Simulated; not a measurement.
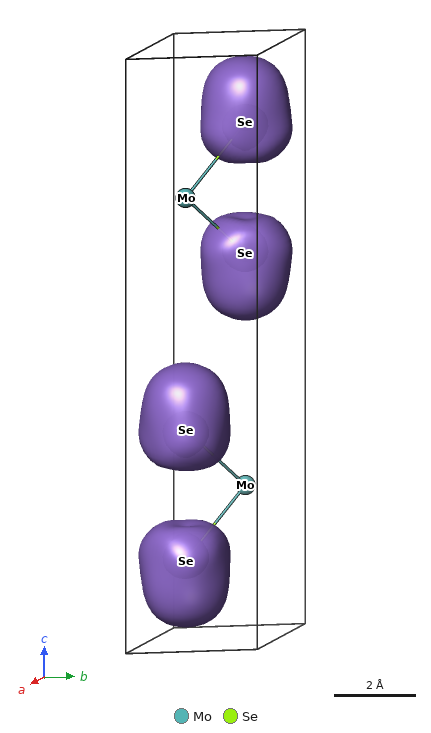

*MoSe$_{2}$. Isosurface of the ELF at 0.65 (purple), seen slightly off an axis. Core shells and regions of very low density are left out. Sticks mark near contacts.*

Space group P6₃/mmc; a cell that goes back to a database of computed crystals (as listed there, or changed since), not necessarily the ambient phase; computed without spin polarisation.

Method: DFT PBE, scalar-relativistic, plane waves, PAW.

In a PAW calculation such maps are meaningful between the atoms, not at the nuclei.

```xyz
6
Lattice="3.3207 0.0000 0.0000 -1.6603 2.8758 0.0000 0.0000 0.0000 15.1468" Properties=species:S:1:pos:R:3 pbc="T T T"
Mo    1.6604    0.9586   11.3601
Mo    0.0000    1.9172    3.7867
Se    0.0000    1.9172   13.0289
Se    1.6604    0.9586    5.4554
Se    0.0000    1.9172    9.6914
Se    1.6604    0.9586    2.1180
```

Q: Describe the localisation domains.

A: At this value the surface marks out four regions wrapped around Se (the valence shell of each), counted in one cell of 6 atoms. Any copies at cell faces, edges or corners count once. Along the contacts the grid gives the following. Mo–Se (2.54 Å): the ELF is about 0.50 at the midpoint.

Q: Does the calculation make it a metal, or give it a gap?

A: It is gapped, with a Kohn–Sham gap of 1.4 eV at the computed k-points, an upper bound to the gap of this method.

Time and hardware: the PBE cell relaxation behind this (6 atoms in its input) needed 77 s on one thread of Intel Xeon 6975P-C (Granite Rapids), with a peak memory of 0.6 GiB. Launch command: `dft run input.yaml --threads 1 --pin off --max-ram 2560MiB --backend cpu --events-out ev --progress --plain --runs-dir out`. The host was shared, and the program was a development build.
